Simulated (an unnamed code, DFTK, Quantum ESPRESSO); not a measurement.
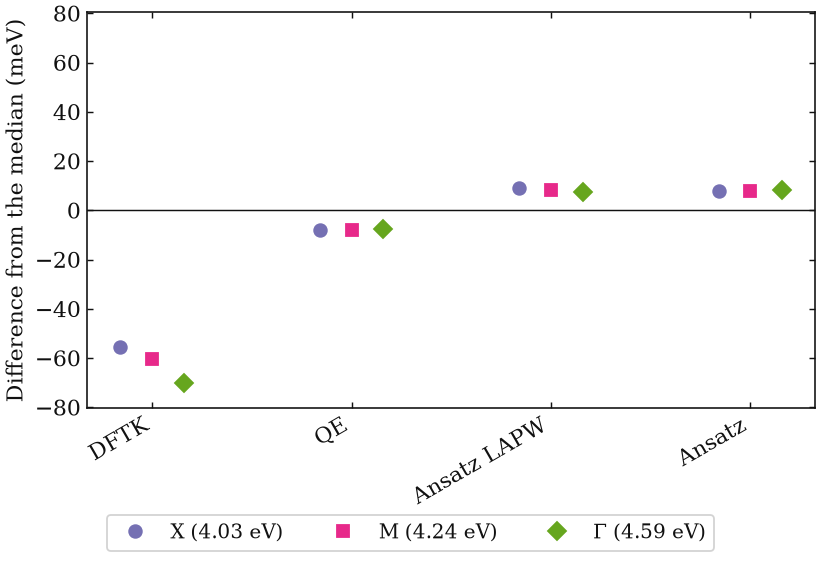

Lowest conduction level at each named k point, counted from the valence-band top at Γ, for MgO2, space group Pa-3, 12 atoms in the cell; cubic a = 4.829 Å. Four runs by three programs used PBE (no spin polarisation, no spin-orbit coupling) on the same cell and 6×6×6 k mesh. The plot shows each result less the median of the plane-wave and all-electron runs, which the legend gives. The cell is at 6 GPa in the unnamed code. The smallest gap over all k points computed is less than these values: 3.97 eV in the unnamed code.

Question: What spread should one expect between these programs?

Answer: The plane-wave and all-electron programs (unnamed code, DFTK, Quantum ESPRESSO and unnamed-code LAPW) agree within 79 meV at these points; their potentials differ as well, also in the shells treated as valence.

| program | kind | valence electrons | X (eV) | M (eV) | Γ (eV) |
| --- | --- | --- | --- | --- | --- |
| DFTK | plane waves | 88 | 3.978 | 4.180 | 4.517 |
| Quantum ESPRESSO | plane waves | 56 | 4.026 | 4.233 | 4.580 |
| unnamed-code LAPW | all-electron | – | 4.043 | 4.249 | 4.595 |
| unnamed code | plane waves | 88 | 4.042 | 4.249 | 4.596 |

Settings. dojo.nc.sr.pbe.v0_4_1.standard.upf (PBE), 1143 eV cutoff, Fermi-Dirac smearing of 0.05 eV (DFTK 0.8.2). SSSP 1.3 efficiency PBE, 748 eV cutoff, Fermi-Dirac smearing of 0.05 eV (Quantum ESPRESSO 7.5). all-electron LAPW, Fermi-Dirac smearing of 0.05 eV (unnamed code). Unnamed-code PAW, 420 eV cutoff, Fermi-Dirac smearing of 0.05 eV (unnamed code).

LDA, GGA and most meta-GGA functionals understate gaps. The cell is a database's computed one.

Wall-clock times with 12 atoms in the input: PBE band structure in the unnamed code, 8.2 s on 2 threads; PBE single point in the unnamed code, 20 s on 8 threads. They ran on Arm Neoverse V2 or Intel Xeon Platinum 8488C (Sapphire Rapids). The times give a sense of scale. The hosts were shared with other jobs. The unnamed code was a development build.
